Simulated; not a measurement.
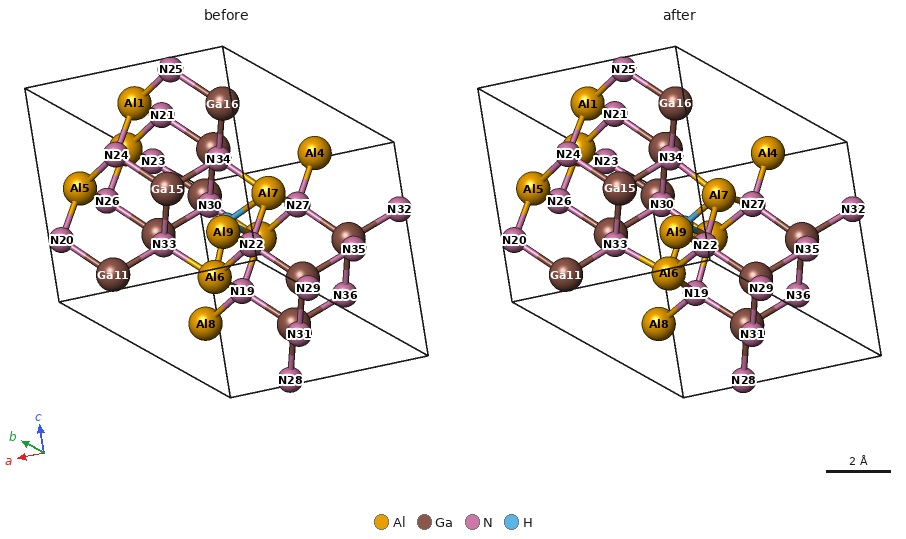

The structure of a defect cell of composition Al9Ga9HN18 (cell charge −1) before (left) and after (right) a relaxation, at one scale.

The picture is a ball-and-stick view of the cell of the calculation (origin shifted), seen from a free direction.

Case: H interstitial, charge -1, atoms relaxed at the host's cell.

Level of theory: DFT PBE, scalar-relativistic, plane waves, PAW. Settings: plane-wave cutoff 420 eV; k-point mesh 2 × 2 × 2; occupations gaussian; smearing width 0.01 eV; mesh shifted by (0.5, 0.5, 0.5); no spin polarisation; atoms relaxed in a fixed cell; force threshold 0.025 eV/Å; at most 45 steps.

Describe what moved and what it gained.

Answer. The H atom moves most: 0.17 Å along [−1 −1 −1]. By element the largest moves are H 0.17 Å, Al 0.13 Å, N 0.07 Å, Ga 0.02 Å. The cell stays as it was. Among the contacts that change: Al–H 1.977 → 1.786 Å, Al–N 1.935 → 2.028 Å, Al–N 1.907 → 1.872 Å, Ga–N 1.969 → 1.939 Å. Bond angles that change, for instance: Al–N–Al 108.0° → 97.5°, N–Al–N 109.8° → 104.6°, N–Al–N 112.9° → 117.2°. Over 5 geometry steps the energy falls by 0.757 eV per cell of the calculation. Largest force component: 2.1 eV/Å at the start, 0.005 eV/Å at the end. Cost: 69 s on 4 threads of Arm Neoverse V1 (shared host), peak memory 1.2 GiB.

Limits of the set-up: the periodic images lie only 7.5 Å apart, so the values are limited by the cell's size; the cell is charged, on a uniform background, and energies carry no finite-size correction.
